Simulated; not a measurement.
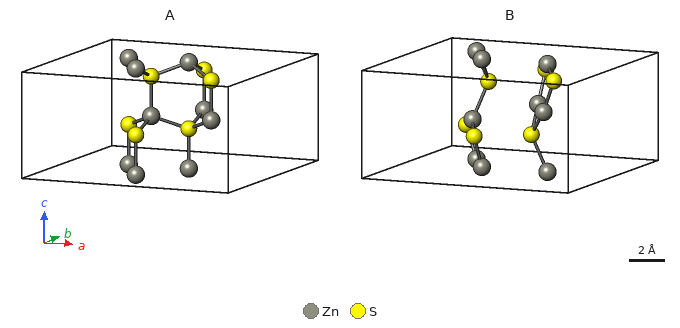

Two geometries of a wire of composition ZnS, drawn at one scale. One is the start of a relaxation, the other its converged end. A ball-and-stick model of the cell of the calculation, with the vacuum cut short, seen slightly off an axis.

All numbers below come from an electronic-structure code, DFT PBE, scalar-relativistic, plane waves, PAW. Set-up: plane-wave cutoff 420 eV; k-point mesh 1 × 1 × 5; occupations gaussian; smearing width 0.05 eV; collinear spin; cell relaxed at fixed a, b, alpha, beta, gamma; force threshold 0.02 eV/Å; at most 45 steps.

Which geometry has the lower energy?

Structure B is the relaxed one. Case: wire along [0 0 1], 12 atoms a period. The largest moves relative to the centre of the atoms, 1.12 Å, are those of Zn atoms. Largest moves by element: Zn 1.12 Å, S 0.42 Å. Along the periodic axis the drawn cell goes c 6.305 → 6.395 Å (+1.4 %). Some distances before and after: S–Zn 2.357 → 3.600 Å, S–Zn 2.362 → 2.129 Å, S–Zn 2.357 → 2.203 Å, S–Zn 2.357 → 2.245 Å. Near contacts open, among them: S–Zn (2.36 → 3.60 Å). Among the angles between lasting bonds that change: S–Zn–S 109.6° → 157.8°, S–Zn–S 109.3° → 145.1°, Zn–S–Zn 109.3° → 82.0°. The energy falls by 4.339 eV per cell of the calculation in 12 accepted moves (13 points after the start). Largest force component: 1.8 eV/Å at the start, 0.0087 eV/Å at the end. At 1 point the geometry stayed and the basis and grid were re-selected for the new cell (energy shift of 1.2 meV per cell of the calculation at most each time). The program noted that the starting moments weren't kept. The run took 2.3 min on 4 threads of AMD EPYC 9R45 96-Core Processor (Zen 5), with other jobs on the host, peak memory 2.4 GiB.
